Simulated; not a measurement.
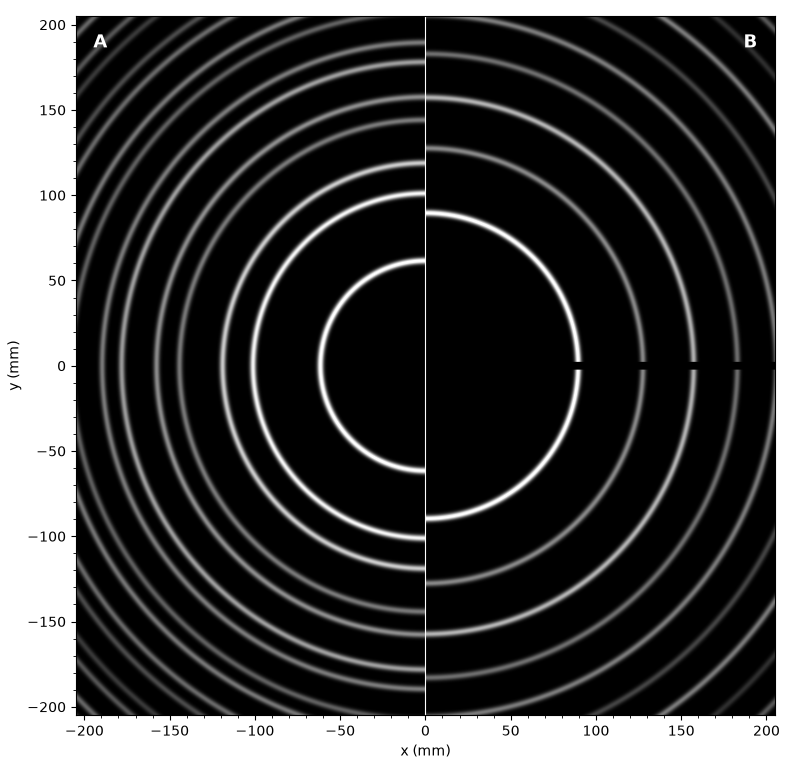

Simulated X-ray powder rings on a flat area detector normal to the beam: λ = 0.3100 Å, sample-to-detector distance 670 mm, axes in mm from the beam centre, beam polarised horizontally, for a fine-grained powder without texture. Kinematic intensities with B = 0.8 Å² for all atoms, without absorption; brightness goes as intensity to the power 0.4, clipped at the top. Reflections closer than the ring width show as one ring. The left and right halves show two different samples, each scaled to its strongest ring.

Structure 1:
```
Nb
1.0
     3.29968    0.00000    0.00000
     0.00000    3.29968    0.00000
     0.00000    0.00000    3.29968
Nb
2
Direct
  0.00000 0.00000 0.00000
  0.50000 0.50000 0.50000
```

Structure 2:
```cif
data_structure
_symmetry_space_group_name_H-M 'Fd-3m:1'
_symmetry_Int_Tables_number 227
_cell_length_a 5.8607
_cell_length_b 5.8607
_cell_length_c 5.8607
_cell_angle_alpha 90.000
_cell_angle_beta 90.000
_cell_angle_gamma 90.000
_cell_volume 201.30
loop_
_atom_site_label
_atom_site_type_symbol
_atom_site_symmetry_multiplicity
_atom_site_Wyckoff_symbol
_atom_site_fract_x
_atom_site_fract_y
_atom_site_fract_z
_atom_site_occupancy
Nb1 Nb 8 b 0.25000 0.25000 0.75000 1
```

Origins: 1, the end point of a relaxation with the program, DFT, r2SCAN, plane waves (500 eV) with PAW, scalar-relativistic; 2, coordinates from a relaxation with the program, DFT, r2SCAN, plane waves (500 eV) with PAW, scalar-relativistic; the starting structure was generated, so it need not be a known form of this composition.

Question: Which structure gives which half?

Answer: Half A is structure 2 (Nb): 111 at 61.6 mm (d = 3.38 Å), 220 at 101.1 mm (d = 2.07 Å), 311 at 118.9 mm (d = 1.767 Å), 400 at 144.2 mm (d = 1.465 Å).
Half B is structure 1 (Nb): 110 at 89.6 mm (d = 2.33 Å), 200 at 127.6 mm (d = 1.650 Å), 211 at 157.3 mm (d = 1.347 Å), 220 at 182.9 mm (d = 1.167 Å).

Of two timed runs behind this (r2SCAN relaxation), the shorter took 8.6 s of wall time and the longer 32 s, on 1 to 4 threads of Intel Xeon Platinum 8259CL (Skylake/Cascade Lake), where recorded. Launch command of the longer: `dft run input.yaml --threads 1 --pin off --max-ram 3584MiB --backend cpu --events-out ev --progress --plain --runs-dir out`. Some hosts were shared, so the times are rough. The program was a development build.
